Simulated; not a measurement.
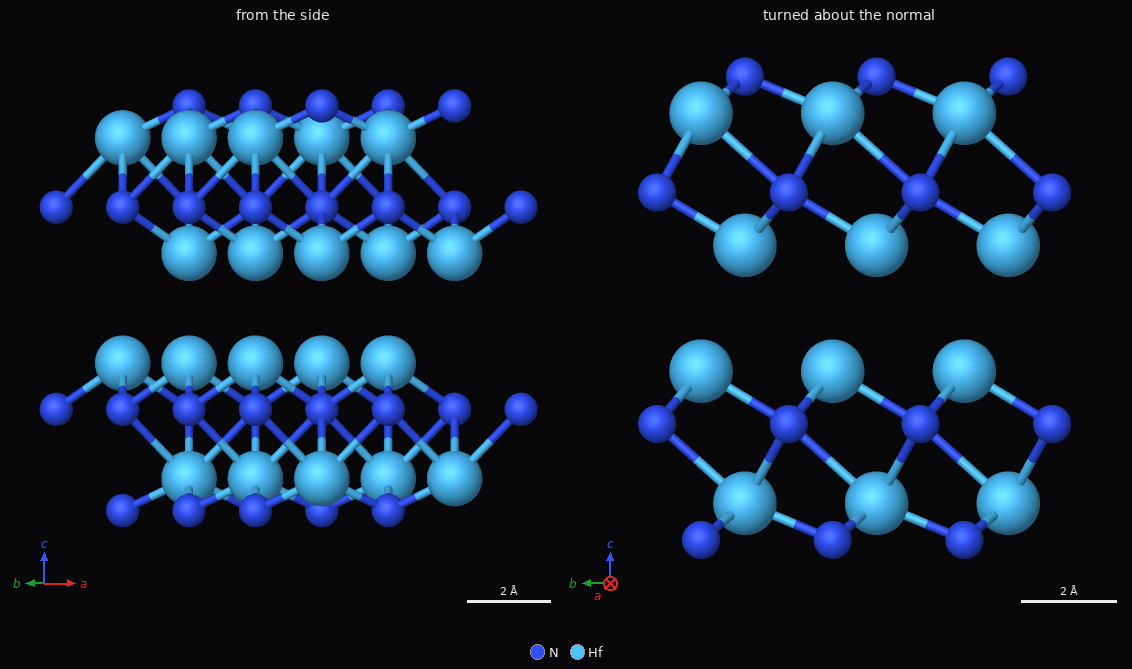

A ball-and-stick picture of a periodic slab, seen from the side and turned about the normal. The surface normal points up in side views; the vacuum is left out. 2×3 cells are drawn in the plane, with atoms at the edges repeated.

The cell holds 4 Hf, 4 N. The slab was cut from bulk Hf3N2 (R-3m).

Which atoms form the outer planes?

The top face ends in N, the bottom face in N. The two faces are alike.

What is the thickness of the slab?

About 10 Å from the lowest to the highest atom.

Go down through the slab and list the planes.

Eight planes: N / Hf / N / Hf / Hf / N / Hf / N.

Name the surface by its Miller indices.

(0 0 1).

Origin of the cell: a structure based on an entry of the Materials Project, from which, or from its relaxed cell, a slab was cut. The atoms were relaxed in a fixed cell with DFT PBE, scalar-relativistic, plane waves, PAW.

A run of the PBE relaxation behind this (8 atoms in its input) took 2.7 min of wall time on 2 threads of Arm Neoverse V2, with a peak memory of 0.64 GiB. The host was shared, and the program was a development build.
